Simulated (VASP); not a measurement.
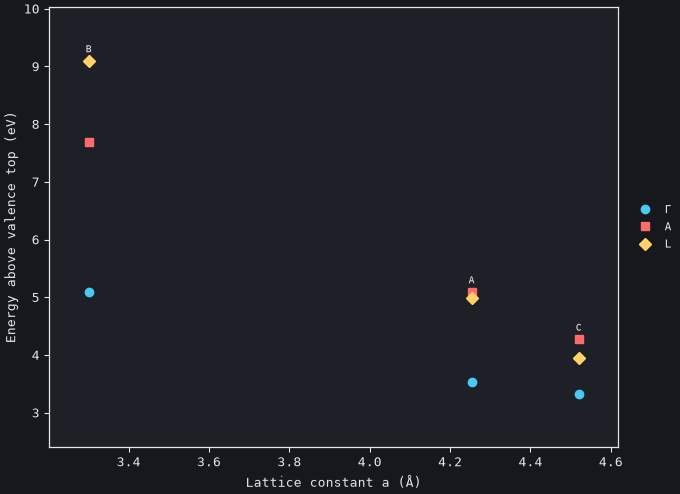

Lowest conduction level at each named k point, counted from the valence-band top at Γ, for three wurtzite crystals against the lattice constant, each in its database cell. All by VASP with HSE06, without spin-orbit coupling, no moments; potentials: VASP PAW PBE potentials, release 64 (Mg, O); VASP PAW PBE potentials, release 64 (Mg, Se); VASP PAW PBE potentials, release 64 (Te, Mg).

### Which letter is which compound? They are MgTe, MgO and MgSe.

A is MgSe; B is MgO; C is MgTe.

### How does the value at Γ change from O to Te?

MgO 5.10, MgSe 3.54 and MgTe 3.33 eV: it falls at each step to the heavier element.

### With the valence top at Γ, which of these have their lowest conduction level there too?

MgO, MgSe and MgTe (direct among these points).

| compound | a (Å) | k mesh | Γ (eV) | A (eV) | L (eV) |
| --- | --- | --- | --- | --- | --- |
| MgO | 3.300 | 6×6×4 | 5.10 | 7.69 | 9.10 |
| MgSe | 4.253 | 6×6×4 | 3.54 | 5.10 | 4.98 |
| MgTe | 4.520 | 4×4×2 | 3.33 | 4.28 | 3.95 |

The PAW data sets were made with another functional. Spin-orbit coupling is left out, which matters for Te and Se. The usual form of MgO is rocksalt. The cell was derived from a database entry in an earlier step, so it needn't be the measured one. The usual form of MgSe is rocksalt. MgTe: the k mesh is coarse, so the values aren't converged, least of all with exact exchange. The cells aren't all at rest for this functional, so they lie at different pressures.

Wall-clock times with 4 atoms in the input: HSE06 single point, 2.1 min on 8 MPI ranks; HSE06 band structure (2 runs), 18 to 32 min each on one MPI rank. They ran on various Intel Xeon processors. Launch command of the longest: `mpirun -np 1 vasp_std > vasp.out`. The times give a sense of scale, and aren't a controlled comparison. The hosts were shared with other jobs, which can slow a run.
